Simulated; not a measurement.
Single-point calculation of Al12As12Br (part 1 of 3)

The run: single-point calculation of Al12As12Br (slab, 25 atoms in the cell). Method and program: DFT, PBE, dispersion d3bj, plane waves, PAW, spin-polarised.

The structure derives from an entry of the Crystallography Open Database. Figures and captions count atoms from 1; the log counts them from 0 in places.

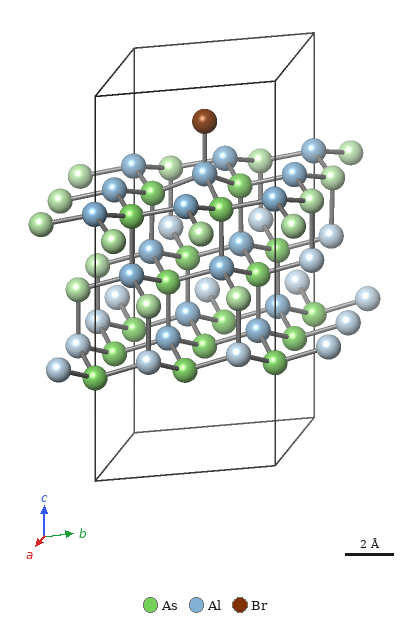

*The input geometry (ball-and-stick view of the cell of the calculation, with the vacuum cut short, seen slightly off an axis; neighbours outside the cell are drawn fainter). An atom can appear more than once, as a periodic image.*

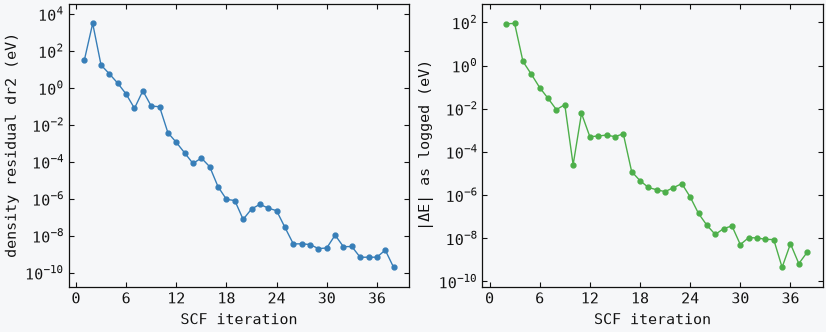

*Convergence of the self-consistent field: density residual dr2 and size of the energy change against the SCF iteration.*

The residual falls unevenly and jumps up by a factor of two or more 5 times on the way down.

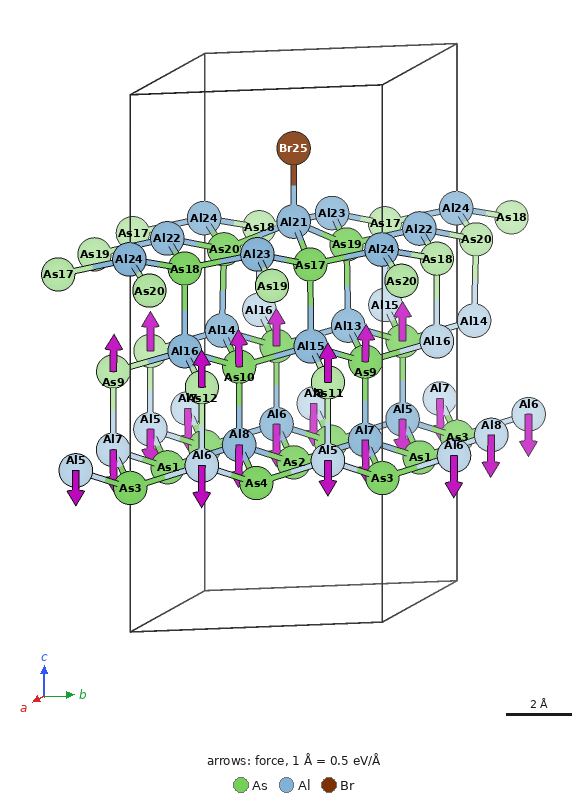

*Forces on the atoms as pink arrows (ball-and-stick view of the cell of the calculation, with the vacuum cut short, seen slightly off an axis; neighbours outside the cell are drawn fainter; atoms are numbered from 1 in the order of the input); the smallest are left out.*

The largest act on Al6, Al7, Al8 (0.68 eV/Å); As11 (0.63 eV/Å); As9, As10, As12 (0.60 eV/Å); Al5 (0.57 eV/Å). The geometry is not a stationary point of this energy.

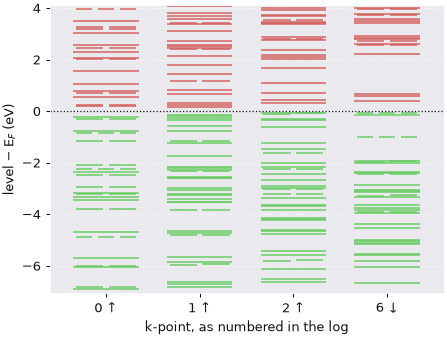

*Kohn–Sham levels near the Fermi level (dotted) at the few k-points that the log prints; levels within 0.02 eV of each other stand side by side.*

The system is metallic on the full mesh.

These pictures come from the run below.

### Input
```yaml
crystal:
  lattice:
    - [8.0103882425, 0.0, 0.0]
    - [-4.0051941213, 6.9371997122, 0.0]
    - [0.0, 0.0, 26.3580114384]
  atoms:
    - { symbol: As, position: [0.5, 0.0, 0.3224825977] }
    - { symbol: As, position: [0.5, 0.5, 0.3224825977] }
    - { symbol: As, position: [0.0, 0.0, 0.3224825977] }
    - { symbol: As, position: [0.0, 0.5, 0.3224825977] }
    - { symbol: Al, position: [0.1666666667, 0.8333333333, 0.3534999918] }
    - { symbol: Al, position: [0.1666666667, 0.3333333333, 0.3534999918] }
    - { symbol: Al, position: [0.6666666667, 0.8333333333, 0.3534999918] }
    - { symbol: Al, position: [0.6666666667, 0.3333333333, 0.3534999918] }
    - { symbol: As, position: [0.6666666667, 0.8333333333, 0.4465521738] }
    - { symbol: As, position: [0.6666666667, 0.3333333333, 0.4465521738] }
    - { symbol: As, position: [0.1666666667, 0.8333333333, 0.4465521738] }
    - { symbol: As, position: [0.1666666667, 0.3333333333, 0.4465521738] }
    - { symbol: Al, position: [0.3331638445, 0.6668361555, 0.4751207744] }
    - { symbol: Al, position: [0.3331638445, 0.1663276891, 0.4751207744] }
    - { symbol: Al, position: [0.8336723109, 0.6668361555, 0.4751207744] }
    - { symbol: Al, position: [0.8333333333, 0.1666666667, 0.4751761618] }
    - { symbol: As, position: [0.8241939588, 0.6620969794, 0.5718922082] }
    - { symbol: As, position: [0.8333333333, 0.1666666667, 0.5734303681] }
    - { symbol: As, position: [0.3379030206, 0.6620969794, 0.5718922082] }
    - { symbol: As, position: [0.3379030206, 0.1758060412, 0.5718922082] }
    - { symbol: Al, position: [0.5, 0.5, 0.6090536834] }
    - { symbol: Al, position: [0.4947420929, -0.0026289536, 0.5946515777] }
    - { symbol: Al, position: [0.0026289536, 0.5052579071, 0.5946515777] }
    - { symbol: Al, position: [0.0026289536, -0.0026289536, 0.5946515777] }
    - { symbol: Br, position: [0.5, 0.5, 0.6962023481], spin: 1.0 }
basis:
  ecutwfc: 420
kpoints:
  mp_grid: { grid: [6, 6, 1] }
hamiltonian:
  xc: pbe
  dispersion: d3bj
scf:
  occupations: { method: cold, width: 0.15 }
  mixing: { preconditioner: resta }
output:
  forces: true
  eigenvalues: true
magnetization:
  spin_polarized: true
efield:
  axis: 3
  dipole_correction: true
  ramp_width: 0.04
```

Launch command:
```bash
dft run input.yaml --threads 4 --pin off --max-ram 10240MiB --backend cpu --events-out ev --progress --plain --runs-dir out
```

### Output
```
Engine: dft, x86_64-unknown-linux-gnu
Pseudopotentials: kind: paw
Pseudopotential: As, paw, valence charge 15, recommended cutoff 420 eV (normal), As.paw
Pseudopotential: Al, paw, valence charge 3, recommended cutoff 420 eV (normal), Al.paw
Pseudopotential: Br, paw, valence charge 7, recommended cutoff 420 eV (normal), Br.paw
Functional definition: PBE
  parameter kappa = 0.804
  parameter beta = 0.06672455060314922
  exchange = pbe_x(kappa = kappa, mu = beta*pi^2/3)
  correlation = pbe_c(beta = beta)
Crystal: 25 atoms, lattice volume = 1464.706 Å³
Basis set: ecut = 420 eV, 28763 PW (Γ), exchange–correlation on 108×108×360 points (8 copies of the dense FFT grid, shifted against one another)
Bands: 137, of which v1, the nominal top of the filled ones, is band 112 counted from 1 (111 counted from 0)
Symmetry: 6 space group operations
k-points: 7 of 36 (time reversal used)
Non-local potential: As, projectors of the file, l = 0: 2, l = 1: 2, l = 2: 3, l = 3: 1
Non-local potential: Al, projectors of the file, l = 0: 2, l = 1: 2, l = 2: 1
Non-local potential: Br, projectors of the file, l = 0: 2, l = 1: 2, l = 2: 2
PAW form: soft (Blöchl's): semilocal exchange-correlation on the pseudo side does not see the compensation charge
PAW one-centre angular grid: As, 590 points (default); XC on 64 Gauss nodes
PAW one-centre angular grid: Al, 110 points (default); XC on 64 Gauss nodes
PAW one-centre angular grid: Br, 110 points (default); XC on 64 Gauss nodes
Initial density: superposition of atomic densities (neutral atoms: chi_scale 0, normalization atom)
Starting moments: Σ|m| = 1 μB on 1 of 25 sites
Initial wavefunctions: pseudopotential atomic-orbital guess
Functional: x = pbe(κ = 0.804, μ = 0.2195149727645171), c = pbe(β = 0.06672455060314922)
```

Timing: the run behind this (25 atoms in its input) took 2 min of wall time on 4 threads of AMD EPYC 9R45 (Zen 5), with a peak memory of 4.6 GiB. The host was shared, so the time is rough. The program was a development build.
